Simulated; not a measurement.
## What a change does: geometry relaxation on HgTe

System: HgTe (2 atoms in the cell).
Method of the first run: DFT PBEsol, scalar-relativistic, plane waves, PAW, no spin polarisation.

The structure derives from an entry of the Crystallography Open Database. Text and figures count atoms from 1; the logs count them from 0 in places.

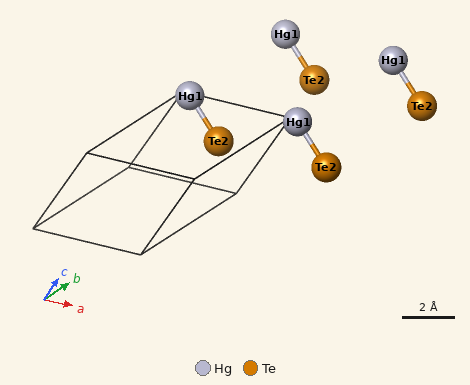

The starting structure (ball-and-stick view of the cell of the calculation, set on other vectors, repeated 2 × 2 × 1, seen at an oblique angle; atoms are numbered from 1 in the order of the input). An atom can appear more than once, as a periodic image.

## The input, the first run
```yaml
crystal:
  lattice:
    - [0.0, 3.2558862265, 3.2558862265]
    - [3.2558862265, 0.0, 3.2558862265]
    - [3.2558862265, 3.2558862265, 0.0]
  atoms:
    - { symbol: Hg, position: [-0.0560229259, -0.0746269853, 0.0265522023] }
    - { symbol: Te, position: [0.8060229259, 0.8246269853, 0.7234477977] }
basis:
  ecutwfc: 420
kpoints:
  mp_grid: { grid: [10, 10, 10] }
hamiltonian:
  xc: pbesol
scf:
  occupations: { method: gaussian, width: 0.15 }
output:
  forces: true
  stress: true
  eigenvalues: true
relax:
  adjacent_minimum: "off"
  f_tol: 0.01
  max_steps: 80
  cell: { stress_tol: 0.1 }
```

Launched with:
```bash
dft run input.yaml --threads 2 --pin off --max-ram 5120MiB --backend cpu --events-out ev --progress --plain --runs-dir out
```

Hardware: 2 threads of Intel Xeon (Granite Rapids), 32 GiB of memory available, shared host.

## Output, shortened to warnings, some set-up lines, iterations and results (the first run)
```
Basis set: ecut = 420 eV, 1363 PW (Γ), exchange–correlation on 64×64×64 points (8 copies of the dense FFT grid, shifted against one another)
Symmetry: 1 space group operations
k-points: 504 of 1000 (time reversal used)
Initial density: superposition of atomic densities (neutral atoms: chi_scale 0, normalization atom), corrected by the library's trained network
[...]
SCF iter   1: F=—  HF=-20566.495150 eV  |F-HF|=—  |Δ(HF+E_count)|=         —  Δρ=3.46e-3  dr2=1.24e-2  ethr=1.77e-3  ⟨swp⟩=6.0  Hψ=56149  notcnv=0
SCF iter   2: F=—  HF=-20566.494423 eV  |F-HF|=—  |Δ(HF+E_count)|=   7.27e-4  Δρ=1.46e-3  dr2=1.11e-3  ethr=3.46e-5  ⟨swp⟩=2.0  Hψ=19778  notcnv=0
SCF iter   3: F=—  HF=-20566.494839 eV  |F-HF|=—  |Δ(HF+E_count)|=   4.16e-4  Δρ=6.56e-4  dr2=2.06e-4  ethr=3.07e-6  ⟨swp⟩=2.0  Hψ=15625  notcnv=0
SCF iter   4: F=—  HF=-20566.495016 eV  |F-HF|=—  |Δ(HF+E_count)|=   1.77e-4  Δρ=1.87e-4  dr2=2.19e-5  ethr=5.71e-7  ⟨swp⟩=2.0  Hψ=15635  notcnv=0
SCF iter   5: F=—  HF=-20566.495027 eV  |F-HF|=—  |Δ(HF+E_count)|=   1.17e-5  Δρ=5.00e-5  dr2=1.54e-6  ethr=6.07e-8  ⟨swp⟩=2.0  Hψ=15641  notcnv=0
[... 46 lines ...]
SCF iter   3: F=—  HF=-20569.815111 eV  |F-HF|=—  |Δ(HF+E_count)|=   2.60e-9  Δρ=3.19e-6  dr2=2.99e-9  ethr=3.84e-11  ⟨swp⟩=2.0  Hψ=15121  notcnv=0
SCF iter   4: F=—  HF=-20569.815111 eV  |F-HF|=—  |Δ(HF+E_count)|=  9.86e-10  Δρ=4.55e-7  dr2=1.02e-10  ethr=8.31e-12  ⟨swp⟩=2.0  Hψ=15109  notcnv=0
SCF iter   5: F=-20569.815111 eV  HF=-20569.815111 eV  |F-HF|=3.64e-12  |Δ(HF+E_count)|=  7.28e-12  Δρ=9.56e-8  dr2=5.27e-12  ethr=1.00e-12  ⟨swp⟩=5.6  Hψ=43025  notcnv=0
SCF 7 converged in 5 iterations: F = -20569.815111 eV  dr2 = 5.27e-12
relax step   7: F+E_penalty+E_count = -20569.81511066 eV  Δ(F+E_penalty+E_count) = +9.599e-6 eV  max|allowed force component| = 1.249e-3 eV/Å  Δτ_max = 0.0000 Å  P = -0.002 …
basis re-selected at this cell: Δ(F+E_penalty+E_count) = +9.599e-6 eV, ΔP = -0.009 GPa vs the last step (what re-selecting the basis moved, of the pressure what is left beyond the Pulay correction that the steps carried, after the strain that the cell walked since its last selection, with what the …
SCF converged after 5 iterations
Free energy (F): -20569.815111 eV
Harris-Foulkes:  -20569.815111 eV  (|F-HF|=3.64e-12)
Internal energy: -20569.814697 eV  (E = F + TS)
E sigma→0 (E₀):  -20569.814904 eV
Entropy (-TS):   -0.000414 eV (-0.207 meV/atom)
Fermi energy:    8.347687 eV
--- Per-component energies (eV) ---
  E_band       = -785.394957
  E_kinetic    = 784.155451
  E_local      = -4854.315583  (includes V_loc(G=0)·N_el)
  E_nonlocal   = -231.608781
  E_hartree    = 2352.560826
  E_xc         = -341.853612
  E_vxc        = -365.273763  (∫ρ·V_xc dr)
  E_paw        = -14385.278953  (= ΣΔE_a)
  E_vpaw       = -823.474685  (= ΣTr[D̂ρ^β])
  E_aug_tail   = 0.000716  (compensation charges beyond the density's cutoff)
  E_ewald      = -3894.178227
  E_core_change = 0.703466  (= ΣΔE_core)
  E_smearing   = -0.000414  (= −TS)
  E_closure    = 0.000000  (closes the sum)
  Σ components = -20569.815111   (vs F -20569.815111, Δ=0.00e0)
--- Forces (eV/Å), atoms counted from 1 ---
  atom   1  Hg     0.00124865     0.00034949    -0.00027373
  atom   2  Te    -0.00124862    -0.00034941     0.00027369
  max |Σ_I F_I| component: 7.71e-8 eV/Å
--- Stress (GPa, compression-positive) ---
        0.002415      -0.015004       0.027528
       -0.015004       0.004875       0.010434
        0.027528       0.010434      -0.014599
  P = ⅓ Tr σ = -0.0024 GPa (-0.024 kbar)
--- Relaxed structure (6 steps of the walk, 6 accepted, 1 SCFs on fresh bases) ---
  F+E_penalty+E_count = -20569.81511066 eV   max|allowed force component| = 1.249e-3 eV/Å   (the final SCF, on the basis selected at the relaxed cell)
  cell:  # Å, volume = 68.9640 Å³
    - [-0.0009503455650175002, 3.252861930549629, 3.25685065069197]
    - [3.2518155394240353, 0.0006011133020514786, 3.2552991918249012]
    - [3.254949574289631, 3.2544445065481558, -0.0025329215635444503]
  atoms:
    - { symbol: Hg, position: [5.71095412252872e-5, -0.00018984796334991702, 0.00019844916132429334] }
    - { symbol: Te, position: [0.7499428904587744, 0.7501898479633498, 0.7498015508386763] }
```

The input of the second run differs as follows (lines with − go, lines with + come):
```diff
-basis:
-  ecutwfc: 420
-  xc: pbesol
+  xc: pbe
```

How does the second run compare with the first run?

The total energies belong to different methods, so their difference says nothing on which is more stable or more accurate. The volume per atom goes from 34.48 to 36.75 Å³. The functional changes from PBEsol to PBE. The SCF takes 45 iterations over all geometry steps against 42.

## Output, shortened to warnings, some set-up lines, iterations and results (the second run)
```
Basis set: ecut = 420 eV, 1363 PW (Γ), exchange–correlation on 64×64×64 points (8 copies of the dense FFT grid, shifted against one another)
Symmetry: 1 space group operations
k-points: 504 of 1000 (time reversal used)
Initial density: superposition of atomic densities (neutral atoms: chi_scale 0, normalization atom), corrected by the library's trained network
[...]
SCF iter   1: F=—  HF=-20790.264319 eV  |F-HF|=—  |Δ(HF+E_count)|=         —  Δρ=2.88e-3  dr2=7.27e-3  ethr=1.77e-3  ⟨swp⟩=6.0  Hψ=56218  notcnv=0
SCF iter   2: F=—  HF=-20790.265235 eV  |F-HF|=—  |Δ(HF+E_count)|=   9.16e-4  Δρ=1.29e-3  dr2=8.59e-4  ethr=2.02e-5  ⟨swp⟩=2.0  Hψ=19797  notcnv=0
SCF iter   3: F=—  HF=-20790.265633 eV  |F-HF|=—  |Δ(HF+E_count)|=   3.99e-4  Δρ=5.70e-4  dr2=1.52e-4  ethr=2.39e-6  ⟨swp⟩=2.0  Hψ=15745  notcnv=0
SCF iter   4: F=—  HF=-20790.265817 eV  |F-HF|=—  |Δ(HF+E_count)|=   1.83e-4  Δρ=1.59e-4  dr2=1.15e-5  ethr=4.23e-7  ⟨swp⟩=2.0  Hψ=15625  notcnv=0
SCF iter   5: F=—  HF=-20790.265827 eV  |F-HF|=—  |Δ(HF+E_count)|=   1.02e-5  Δρ=4.87e-5  dr2=1.50e-6  ethr=3.19e-8  ⟨swp⟩=2.0  Hψ=15631  notcnv=0
[... 49 lines ...]
SCF iter   5: F=—  HF=-20793.749478 eV  |F-HF|=—  |Δ(HF+E_count)|=   4.37e-6  Δρ=2.14e-6  dr2=3.24e-9  ethr=5.04e-11  ⟨swp⟩=2.0  Hψ=15629  notcnv=0
SCF iter   6: F=—  HF=-20793.749478 eV  |F-HF|=—  |Δ(HF+E_count)|=   3.99e-8  Δρ=4.62e-7  dr2=1.17e-10  ethr=9.00e-12  ⟨swp⟩=2.0  Hψ=15121  notcnv=0
SCF iter   7: F=-20793.749478 eV  HF=-20793.749478 eV  |F-HF|=4.37e-11  |Δ(HF+E_count)|=   2.63e-9  Δρ=5.55e-8  dr2=2.16e-12  ethr=1.00e-12  ⟨swp⟩=5.1  Hψ=39108  notcnv=0
SCF 7 converged in 7 iterations: F = -20793.749478 eV  dr2 = 2.16e-12
relax step   7: F+E_penalty+E_count = -20793.74947823 eV  Δ(F+E_penalty+E_count) = -8.115e-4 eV  max|allowed force component| = 2.272e-3 eV/Å  Δτ_max = 0.0000 Å  P = +0.020 …
basis re-selected at this cell: Δ(F+E_penalty+E_count) = -8.115e-4 eV, ΔP = -0.017 GPa vs the last step (what re-selecting the basis moved, of the pressure what is left beyond the Pulay correction that the steps carried, after the strain that the cell walked since its last selection, with what the …
SCF converged after 7 iterations
Free energy (F): -20793.749478 eV
Harris-Foulkes:  -20793.749478 eV  (|F-HF|=4.37e-11)
Internal energy: -20793.749040 eV  (E = F + TS)
E sigma→0 (E₀):  -20793.749259 eV
Entropy (-TS):   -0.000438 eV (-0.219 meV/atom)
Fermi energy:    7.535161 eV
--- Per-component energies (eV) ---
  E_band       = -806.811265
  E_kinetic    = 782.771377
  E_local      = -4986.232569  (includes V_loc(G=0)·N_el)
  E_nonlocal   = -237.679017
  E_hartree    = 2410.318159
  E_xc         = -343.868924
  E_vxc        = -365.274388  (∫ρ·V_xc dr)
  E_paw        = -14606.747204  (= ΣΔE_a)
  E_vpaw       = -821.033742  (= ΣTr[D̂ρ^β])
  E_aug_tail   = 0.000735  (compensation charges beyond the density's cutoff)
  E_ewald      = -3812.311597
  E_smearing   = -0.000438  (= −TS)
  E_closure    = 0.000000  (closes the sum)
  Σ components = -20793.749478   (vs F -20793.749478, Δ=0.00e0)
--- Forces (eV/Å), atoms counted from 1 ---
  atom   1  Hg    -0.00071494    -0.00227214     0.00049950
  atom   2  Te     0.00071494     0.00227214    -0.00049949
  max |Σ_I F_I| component: 1.36e-8 eV/Å
--- Stress (GPa, compression-positive) ---
        0.035747      -0.008413       0.002788
       -0.008413       0.033912       0.001540
        0.002788       0.001540      -0.008498
  P = ⅓ Tr σ = 0.0204 GPa (0.204 kbar)
--- Relaxed structure (6 steps of the walk, 6 accepted, 1 SCFs on fresh bases) ---
  F+E_penalty+E_count = -20793.74947823 eV   max|allowed force component| = 2.272e-3 eV/Å   (the final SCF, on the basis selected at the relaxed cell)
  cell:  # Å, volume = 73.5032 Å³
    - [5.341725467819796e-5, 3.3214206548057272, 3.330905848485712]
    - [3.3205164685091866, 0.0005425997028536709, 3.3304166660375363]
    - [3.3221633096898247, 3.3225783135381897, -0.0011042414777843136]
  atoms:
    - { symbol: Hg, position: [8.629465353068229e-6, -0.00013656216500979127, 0.00021286008299938898] }
    - { symbol: Te, position: [0.7499913705346473, 0.7501365621650096, 0.7497871399170005] }
```

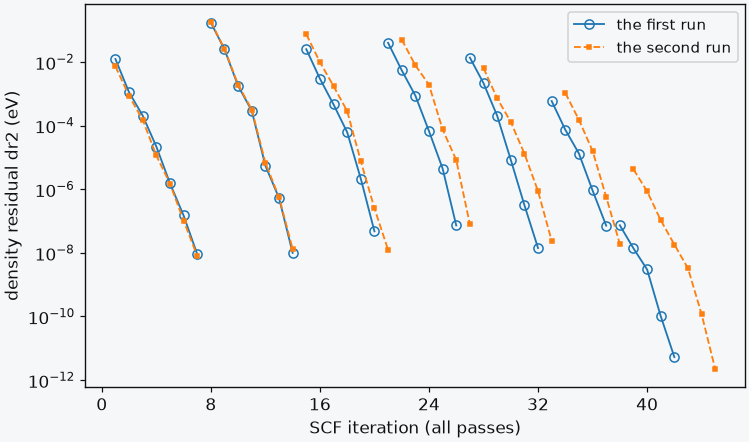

Convergence of the two runs: density residual dr2 against the SCF iteration. A break in a curve parts two SCF passes. The first run takes 42 iterations in all, and the second run takes 45.

## The two runs side by side

| quantity | the first run | the second run |
| --- | --- | --- |
| outcome | converged | converged |
| free energy per atom (eV) | −10284.9076 | −10396.8747 |
| gap on the mesh (eV) | 0.00 | 0.00 |
| pressure (GPa) | 0.00 | 0.02 |
| volume per atom (Å³) | 34.48 | 36.75 |
| largest force (eV/Å) | 0.001 | 0.002 |
| SCF iterations | 42 | 45 |
| irreducible k-points | 504 | 504 |
| wall time (shared host) | 2.3 min | 2.3 min |

For both runs: Spin–orbit coupling is left out, which matters for Hg.
